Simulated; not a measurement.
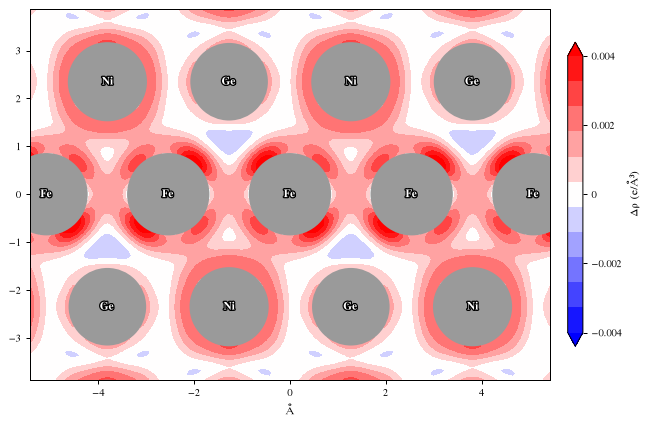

FeNiGe: difference of two self-consistent densities at the same geometry, ρ(PBEsol) − ρ(PBE), on the (110) plane of the conventional cell. Grey discs cover the cores, where the PAW densities can't be compared. Cores are masked to 0.9 Å (Fe), 0.8 Å (Ni) and 0.8 Å (Ge).

Space group P6_3/mmc; spin-polarised. The cell comes from a database of computed structures, not from a measurement.

Both runs: unnamed code, scalar-relativistic, plane waves and PAW, same cutoff, k-points and PAW files (made with PBE).

**How does the change of level move the electrons?**

Against PBE, and outside the masked cores, the largest gain lies at the edge of the masked core of Fe, and the largest loss, 0.001 e/Å³, lies 1.2 Å from a germanium nucleus and 1.7 Å from an iron one. Bader charges are Fe +0.30, Ni −0.28 and Ge −0.02 e with PBE and Fe +0.28, Ni −0.29 and Ge +0.01 e with PBEsol. Among metals such charges hang on how the charge between the atoms is shared out. At this volume the pressure is 1 GPa with PBE and −7 GPa with PBEsol. The integrated |spin density| goes from 5.3 to 5.2 μB in the cell of the calculation.

Cost: of two timed runs behind this (inputs of 6 atoms), the shorter took 98 s of wall time and the longer 1.9 min, on 2 threads of Arm Neoverse N1. Launch command: `dft run input.yaml --threads 2 --pin off --max-ram 4096MiB --backend cpu --events-out ev --progress --plain --runs-dir out`. The hosts were shared, so the times are rough. The program was a development build.
